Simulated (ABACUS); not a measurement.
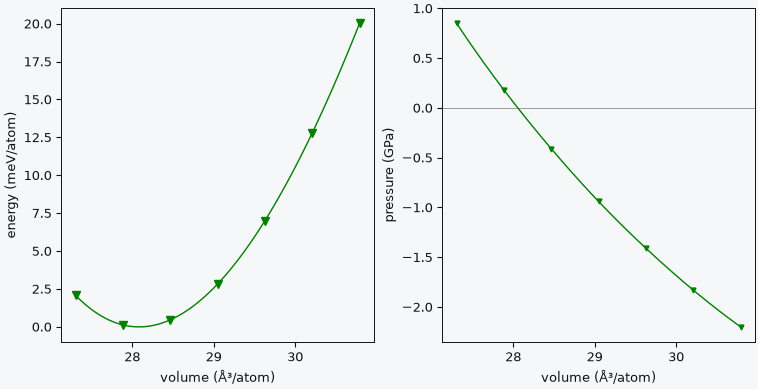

How it was computed, with ABACUS 3.10.1: DFT in plane waves or numerical atomic orbitals with pseudopotentials, no spin polarisation; energies at scaled volumes of the given cell, shape and fractions fixed, counted from the fit's minimum, third-order Birch-Murnaghan fit. Level: PBEsol.

k mesh 7×7×4; occupations Fermi–Dirac; smearing width 0.05 eV; potentials PseudoDojo NC SR 0.4.1 PBEsol standard; wave cutoff 789.1 eV; density cutoff 3157 eV; program settings basis pw.

Cell as given: a = 3.867 Å, b = 3.867 Å, c = 8.210 Å, α = 90.00°, β = 90.00°, γ = 71.16°; 4 atoms.

Figure. Energy and pressure against volume for Cl, space group Cmce (No. 64).

A third-order Birch–Murnaghan fit gives V0 = 28.08 Å³/atom, B0 = 29.2 GPa and B′ = 4.6. The energy is 2.07 meV/atom at volume 27.31 Å³/atom and 20.02 meV/atom at 30.79 Å³/atom; the lowest computed point is at volume 27.89 Å³/atom (0.13 meV/atom), and no other minimum shows. The pressure falls from 0.85 GPa at volume 27.31 Å³/atom to −2.20 GPa at 30.79 Å³/atom, and changes sign near 28.06 Å³/atom.

Caveats: the atomic fractions, and in a volume scan the shape, are frozen while scaling, which makes layered, chain and framework solids too stiff.

Timing: 8 timed runs behind this (PBEsol equation of state; inputs of 4 atoms) took 19 s to 2.7 min of wall time each (median 21 s), on 4 MPI ranks of Intel Xeon Platinum 8488C (Sapphire Rapids). Launch command: `OMP_NUM_THREADS=1 mpirun -np 4 abacus > log`. The hosts were shared with other jobs, which can slow a run.
